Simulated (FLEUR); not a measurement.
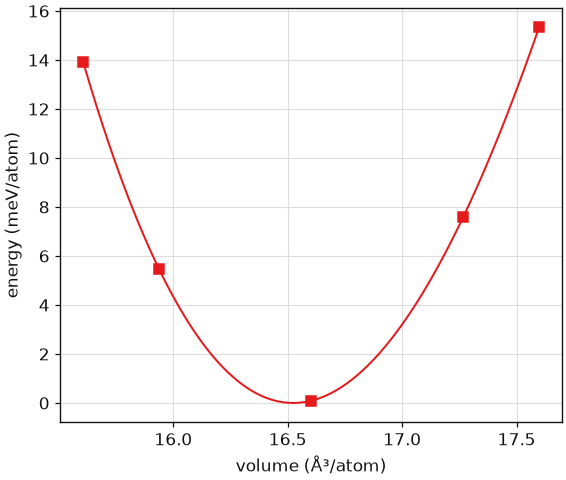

The figure shows the energy against volume.

Calculation (FLEUR MaX-R8.1 (later development tree)): all-electron LAPW DFT, no spin polarisation; energies at scaled volumes of the given cell, shape and fractions fixed, counted from the fit's minimum, third-order Birch-Murnaghan fit. Level: PBE.

### For which of these solids was it computed?
A. Sr₃SnO, Pm-3m (No. 221)
B. Al, Fm-3m (No. 225)
C. TaN, P-6m2 (No. 187)

B, Al: energy from 0.08 meV/atom to 15.34 meV/atom, V0 16.52 Å³/atom, B0 78.9 GPa. The others give: Sr₃SnO, energy from 0.27 meV/atom to 35.12 meV/atom, V0 27.69 Å³/atom, B0 43.8 GPa; TaN, energy from 0.35 meV/atom to 70.28 meV/atom, V0 10.93 Å³/atom, B0 335 GPa.

For Al, limits of the calculation: small basis for a fit.

For Sr₃SnO, limits of the calculation: small basis for a fit.

For TaN, limits of the calculation: the atomic fractions, and in a volume scan the shape, are frozen while scaling, which makes layered, chain and framework solids too stiff.
